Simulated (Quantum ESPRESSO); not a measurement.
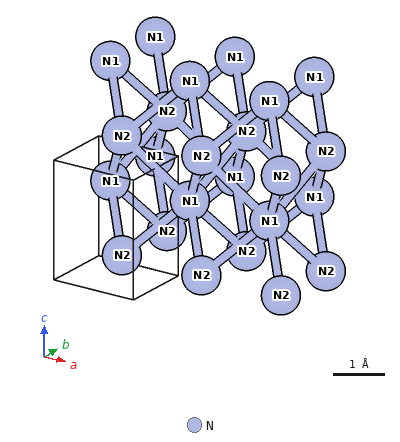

*The structure (ball-and-stick view of the cell of the calculation, repeated 3 × 2 × 2, seen slightly off an axis; atoms are numbered from 1 in the order of the input).*

**N: single-point calculation**

The run: single-point calculation of N (P6₃/mmc, 2 atoms in the cell). Method and program: Kohn-Sham DFT of a periodic cell, PBE, SSSP 1.3 efficiency PBE, no spin polarisation (Quantum ESPRESSO 7.5).

The structure derives from a Materials Project entry.

### The input
```
&CONTROL
  calculation = 'scf'
  prefix = 'pwscf'
  outdir = './tmp'
  pseudo_dir = './pseudo'
  tprnfor = .true.
  tstress = .true.
  disk_io = 'nowf'
/
&SYSTEM
  ibrav = 0
  nat = 2
  ntyp = 1
  ecutwfc = 60
  ecutrho = 480
  nbnd = 10
  occupations = 'smearing'
  smearing = 'fd'
  degauss = 0.00367493
/
&ELECTRONS
  conv_thr = 4d-10
  electron_maxstep = 120
  mixing_beta = 0.5
/
ATOMIC_SPECIES
N     14.0070 N.pbe-n-radius_5.UPF
CELL_PARAMETERS angstrom
   2.5194737886    0.0000000000    0.0000000000
  -1.2597368943    2.1819283051    0.0000000000
   0.0000000000    0.0000000000    2.4460020000
ATOMIC_POSITIONS crystal
N      0.3333333333    0.6666666667    0.7500000000
N      0.6666666667    0.3333333333    0.2500000000
K_POINTS automatic
12 12 11 0 0 0
```

Launched with:
```bash
OMP_NUM_THREADS=1 pw.x -in pw.in > pw.out
```

### Output
```
This program is part of the open-source Quantum ESPRESSO suite
     for quantum simulation of materials; please cite
         "P. Giannozzi et al., J. Phys.:Condens. Matter 21 395502 (2009);
         "P. Giannozzi et al., J. Phys.:Condens. Matter 29 465901 (2017);
         "P. Giannozzi et al., J. Chem. Phys. 152 154105 (2020);
          URL
     in publications or presentations arising from this work. More details at

     Message from routine setup:
     using ibrav=0 with symmetry is DISCOURAGED, use correct ibrav instead

     Subspace diagonalization in iterative solution of the eigenvalue problem:
     a serial algorithm will be used

     G-vector sticks info
     --------------------
     sticks:   dense  smooth     PW     G-vecs:    dense   smooth      PW
     Sum         745     379    121                16065     5693    1057

     Using Slab Decomposition

     bravais-lattice index     =            0
     lattice parameter (alat)  =       4.7611  a.u.
     unit-cell volume          =      90.7410 (a.u.)^3
     number of atoms/cell      =            2
     number of atomic types    =            1
     number of electrons       =        10.00
     number of Kohn-Sham states=           10
     kinetic-energy cutoff     =      60.0000  Ry
     charge density cutoff     =     480.0000  Ry
     scf convergence threshold =      4.0E-10
     mixing beta               =       0.5000
     number of iterations used =            8  plain     mixing
     Exchange-correlation= PBE
                           (   1   4   3   4   0   0   0)

     celldm(1)=   4.761115  celldm(2)=   0.000000  celldm(3)=   0.000000
     celldm(4)=   0.000000  celldm(5)=   0.000000  celldm(6)=   0.000000

     crystal axes: (cart. coord. in units of alat)
               a(1) = (   1.000000   0.000000   0.000000 )
               a(2) = (  -0.500000   0.866025   0.000000 )
               a(3) = (   0.000000   0.000000   0.970838 )

     reciprocal axes: (cart. coord. in units 2 pi/alat)
               b(1) = (  1.000000  0.577350 -0.000000 )
               b(2) = (  0.000000  1.154701  0.000000 )
               b(3) = (  0.000000 -0.000000  1.030038 )

     PseudoPot. # 1 for N  read from file:
     N.pbe-n-radius_5.UPF
     Pseudo is Ultrasoft + core correction, Zval =  5.0
     Generated using "atomic" code by A. Dal Corso  v.5.1
     Using radial grid of 1085 points,  4 beta functions with:
                l(1) =   0
                l(2) =   0
                l(3) =   1
                l(4) =   1
     Q(r) pseudized with 0 coefficients

     atomic species   valence    mass     pseudopotential
     N                 5.00    14.00700     N ( 1.00)

     24 Sym. Ops., with inversion, found (12 have fractional translation)

   Cartesian axes

     site n.     atom                  positions (alat units)
         1        N      tau(   1) = (  -0.0000000   0.5773503   0.7281288  )
         2        N      tau(   2) = (   0.5000000   0.2886751   0.2427096  )

     number of k points=   114  Fermi-Dirac smearing, width (Ry)=  0.0037

     Number of k-points >= 100: set verbosity='high' to print them.

     Dense  grid:    16065 G-vectors     FFT dimensions: (  36,  36,  36)

     Smooth grid:     5693 G-vectors     FFT dimensions: (  24,  24,  24)

     Initial potential from superposition of free atoms

     starting charge      10.0000, renormalised to      10.0000
     Starting wfcs are    8 randomized atomic wfcs +    2 random wfcs

     Self-consistent Calculation

     iteration #  1     ecut=    60.00 Ry     beta= 0.50
     Davidson diagonalization with overlap
     ethr =  1.00E-02,  avg # of iterations =  5.0

     Threshold (ethr) on eigenvalues was too large:
     Diagonalizing with lowered threshold

     Davidson diagonalization with overlap
     ethr =  4.39E-05,  avg # of iterations =  3.9

     total energy              =     -39.84355963 Ry
     estimated scf accuracy    <       0.00477587 Ry

     iteration #  2     ecut=    60.00 Ry     beta= 0.50
     Davidson diagonalization with overlap
     ethr =  4.78E-05,  avg # of iterations =  1.0

     total energy              =     -39.84387419 Ry
     estimated scf accuracy    <       0.00113711 Ry

     iteration #  3     ecut=    60.00 Ry     beta= 0.50
     Davidson diagonalization with overlap
     ethr =  1.14E-05,  avg # of iterations =  1.1

     total energy              =     -39.84391866 Ry
     estimated scf accuracy    <       0.00000703 Ry

     iteration #  4     ecut=    60.00 Ry     beta= 0.50
     Davidson diagonalization with overlap
     ethr =  7.03E-08,  avg # of iterations =  3.0

     total energy              =     -39.84392304 Ry
     estimated scf accuracy    <       0.00000019 Ry

     iteration #  5     ecut=    60.00 Ry     beta= 0.50
     Davidson diagonalization with overlap
     ethr =  1.88E-09,  avg # of iterations =  2.6

     total energy              =     -39.84392312 Ry
     estimated scf accuracy    <       0.00000002 Ry

     iteration #  6     ecut=    60.00 Ry     beta= 0.50
     Davidson diagonalization with overlap
     ethr =  1.76E-10,  avg # of iterations =  2.0

     End of self-consistent calculation

     Number of k-points >= 100: set verbosity='high' to print the bands.

     the Fermi energy is    10.2730 ev

!    total energy              =     -39.84392312 Ry
     estimated scf accuracy    <          1.8E-10 Ry
     smearing contrib. (-TS)   =      -0.00062928 Ry
     internal energy E=F+TS    =     -39.84329385 Ry

     The total energy is F=E-TS. E is the sum of the following terms:
     one-electron contribution =       6.32820809 Ry
     hartree contribution      =       3.84000831 Ry
     xc contribution           =     -10.30719075 Ry
     ewald contribution        =     -39.70431949 Ry

     convergence has been achieved in   6 iterations

     Forces acting on atoms (cartesian axes, Ry/au):

     atom    1 type  1   force =     0.00000000    0.00000000    0.00000000
     atom    2 type  1   force =     0.00000000    0.00000000    0.00000000

     Total force =     0.000000     Total SCF correction =     0.000000

     Computing stress (Cartesian axis) and pressure

          total   stress  (Ry/bohr**3)                   (kbar)     P=       91.11
   0.00089820   0.00000000   0.00000000          132.13        0.00        0.00
   0.00000000   0.00089820  -0.00000000            0.00      132.13       -0.00
   0.00000000  -0.00000000   0.00006174            0.00       -0.00        9.08

=------------------------------------------------------------------------------=
   JOB DONE.
=------------------------------------------------------------------------------=
```

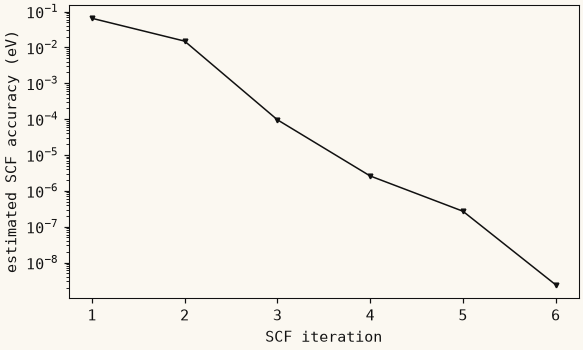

*Convergence of the self-consistent field: estimated SCF accuracy against the iteration.*

The field takes 6 iterations in all.

### Summary

```csv
quantity,value
outcome,converged
space group (tolerance 0.01 Å),P6₃/mmc (194)
electrons treated,10
free energy,−542.1042 eV
Fermi energy,10.273 eV
gap on the k-point mesh,none (metallic)
pressure,9.11 GPa
largest force (length of the vector),under 0.001 eV/Å
hardware,"1 thread of Intel Xeon (Sapphire Rapids), 16 GiB of memory available, shared host"
wall time,7.3 s
peak memory,0.08 GiB
```
